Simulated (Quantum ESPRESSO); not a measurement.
## A series of single points on MnO$_{2}$

System: MnO$_{2}$ (P6₃/mmc, 6 atoms in the cell).
Method: Kohn-Sham DFT of a periodic cell, PBEsol, GBRV 1.5 PBEsol, spin-polarised (Quantum ESPRESSO 7.5).

The 7 runs differ only in the geometry, by an even scaling of the cell at fixed fractional positions. The structure derives from a Materials Project entry.

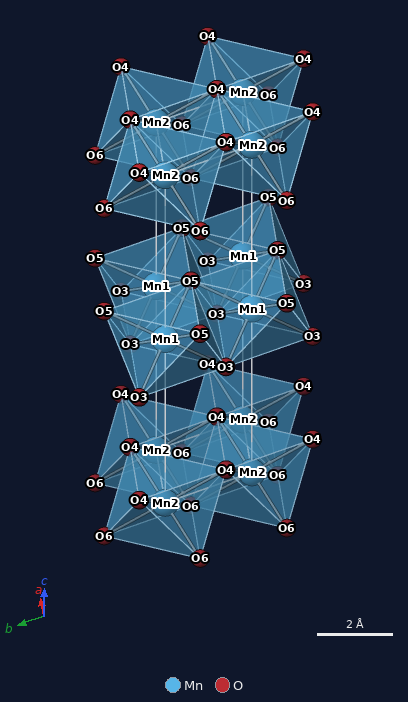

Figure 1. The structure of run 4 (polyhedral view of the cell of the calculation, seen at an oblique angle; polyhedra are completed across the faces of the cell; atoms are numbered from 1 in the order of the input).

### Input of run 4
```
&CONTROL
  calculation = 'scf'
  prefix = 'pwscf'
  outdir = './tmp'
  pseudo_dir = './pseudo'
  tstress = .true.
  disk_io = 'nowf'
/
&SYSTEM
  ibrav = 0
  nat = 6
  ntyp = 2
  ecutwfc = 45
  ecutrho = 360
  nbnd = 40
  occupations = 'smearing'
  smearing = 'fd'
  degauss = 0.00367493
  nspin = 2
  starting_magnetization(1) = 0.2667
  starting_magnetization(2) = 0
/
&ELECTRONS
  conv_thr = 1.2d-09
  electron_maxstep = 120
  mixing_beta = 0.3
/
ATOMIC_SPECIES
Mn    54.9380 mn_pbesol_v1.5.uspp.F.UPF
O     15.9990 o_pbesol_v1.2.uspp.F.UPF
CELL_PARAMETERS angstrom
   2.8549554371    0.0000000000    0.0000000000
  -1.4274777185    2.4724639352    0.0000000000
   0.0000000000    0.0000000000   10.2217427273
ATOMIC_POSITIONS crystal
Mn     0.0000000000    0.0000000000    0.5000000000
Mn     0.0000000000    0.0000000000    0.0000000000
O      0.6666666667    0.3333333333    0.4068564500
O      0.6666666667    0.3333333333    0.0931435500
O      0.3333333333    0.6666666667    0.5931435500
O      0.3333333333    0.6666666667    0.9068564500
K_POINTS automatic
11 11 3 0 0 0
```

Command:
```bash
OMP_NUM_THREADS=1 mpirun -n 2 pw.x -nk 2 -in pw.in > pw.out
```

Run 2 differs from it as follows:
```diff
-   2.8549554371    0.0000000000    0.0000000000
-  -1.4274777185    2.4724639352    0.0000000000
-   0.0000000000    0.0000000000   10.2217427273
+   2.8163702283    0.0000000000    0.0000000000
+  -1.4081851141    2.4390481641    0.0000000000
+   0.0000000000    0.0000000000   10.0835941339
```

### Results, with one run withheld

| run | volume per atom (Å³) | free energy per atom, from the lowest run given (meV) | pressure (GPa) | gap on the mesh (eV) |
| --- | --- | --- | --- | --- |
| 1 | 11.304 | 19.46 | 10.80 | 0.57 |
| 2 | 11.544 | ? | ? | ? |
| 3 | 11.785 | 0.33 | 1.99 | 0.73 |
| 4 | 12.025 | 0.00 | −1.74 | 0.81 |
| 5 | 12.266 | 5.04 | −5.08 | 0.88 |
| 6 | 12.507 | 14.76 | −8.05 | 0.95 |
| 7 | 12.747 | 28.72 | −10.70 | 1.01 |

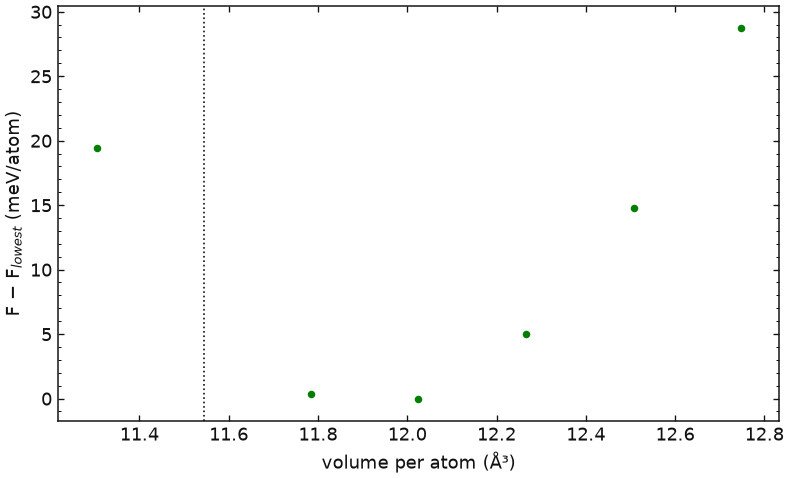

Figure 2. Free energy per atom of the runs given; the dotted line marks run 2.

Fit the runs given and predict run 2.

A cubic polynomial in V^(−2/3) (the Birch–Murnaghan form), fitted to the 6 runs given, misses them by at most 0.02 meV per atom. With x = V^(−2/3) − 0.18984 Å⁻², it reads F = 0.86129 − 1525.2 x + 4.1544e+05 x² + 6.5403e+05 x³ (meV per atom). At run 2 it gives 6.59 meV per atom, and the run itself gives 6.62. The slope of the fit gives a pressure −dF/dV of 6.30 GPa there, and the run prints 6.13 GPa. The two needn't agree exactly: the fit is approximate, and the printed stress carries an error of its own. The fit has its minimum at 11.917 Å³ per atom, where V d²F/dV² gives 184 GPa. Cell shape and fractional positions are held, so this is the stiffness under even scaling; the relaxed bulk modulus wasn't computed and can be far lower in a crystal of layers, chains or molecules like this one. The gap on the mesh goes, without turning, from 0.57 eV in run 1 to 1.01 eV in run 7; run 2 has 0.65 eV. These are gaps of this functional on this mesh, which can miss the band edges; they aren't the measured gap.

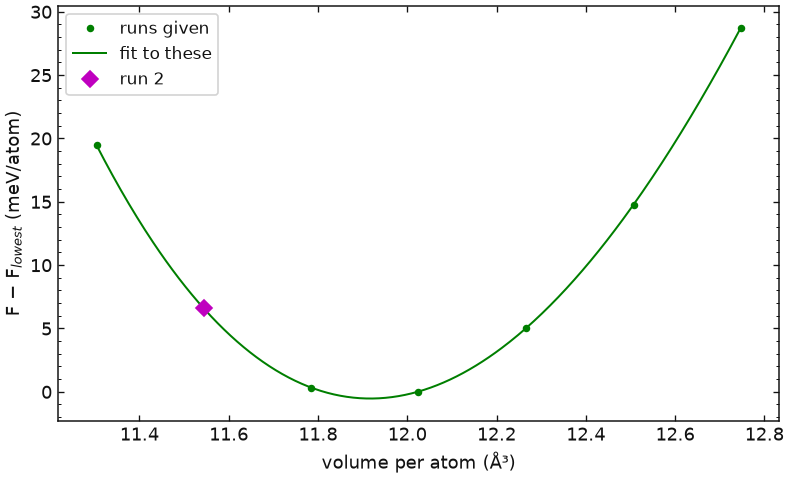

Figure 3. The fit and the withheld run.

### Some lines of the output (run 2)
```
[...]
     total energy              =    -551.21568268 Ry
     total energy              =    -551.21561457 Ry
     total energy              =    -551.21581476 Ry
     total energy              =    -551.21583257 Ry
     total energy              =    -551.21583787 Ry
     total energy              =    -551.21584372 Ry
     total energy              =    -551.21584436 Ry
     total energy              =    -551.21584469 Ry
     total energy              =    -551.21584481 Ry
     the Fermi energy is     7.3083 ev
!    total energy              =    -551.21584492 Ry
     The total energy is F=E-TS. E is the sum of the following terms:
     Computing stress (Cartesian axis) and pressure
          total   stress  (Ry/bohr**3)                   (kbar)     P=       61.30
```

Notes: Semilocal DFT without U tends to delocalise the d electrons of such compounds and to underestimate the gap.

Timing: 7 timed runs behind this (PBEsol single point; inputs of 6 atoms) needed 45 to 55 s of wall time each (median 48 s), on 2 MPI ranks of Intel Xeon 6975P-C (Granite Rapids). The hosts were shared with other jobs.
